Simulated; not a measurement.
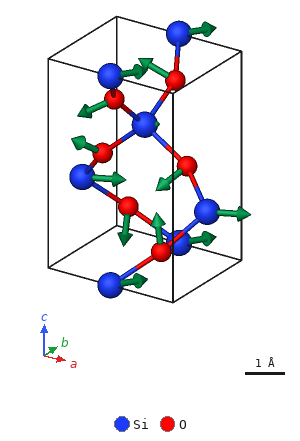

Lattice vibrations of crystalline SiO2, space group P6₄22 (No. 181), at the zone centre. The optical levels lie at 72i, 67 (×2), 233 (×2), 345, 380 (×2), 392, 393 (×2), 402, 423, 672 (×2), 771, 778 (×2), 1101 (×2), 1106, 1126, 1199 (×2) cm⁻¹. One mode is drawn. The green arrows are the displacements of the atoms (eigenvector over the root of the mass), of arbitrary overall length and sign. A ball-and-stick model of the cell of the calculation, seen slightly off an axis.

Method: DFT LDA, scalar-relativistic, plane waves, PAW. Set-up: plane-wave cutoff 420 eV; k-point mesh 6 × 6 × 4; occupations fixed; no spin polarisation.

Frequencies are those without the non-analytic (LO–TO) term.

Which of these frequencies is the drawn mode's?

Answer. The level at 393 cm⁻¹. This is the E₁ mode (doubly degenerate; one member of the set is drawn), optical level 7 of 16, counted from below (1 lower level is imaginary, so the structure is unstable), infrared- and Raman-active by symmetry. It mainly bends the O–Si bonds; the kinetic energy is shared as O 62 %, Si 38 %. Its infrared intensity is 23 (D/Å)²/amu for the set.

Time and hardware: the LDA phonon run behind this took 46 s of wall time on 4 threads of Intel Xeon Platinum 8375C (Ice Lake), with a peak memory of 1.5 GiB. The command was `dft run input.yaml --threads 4 --pin off --max-ram 12288MiB --backend cpu --events-out ev --progress --plain --runs-dir out`. The host was shared, so the time is rough. The program was a development build.
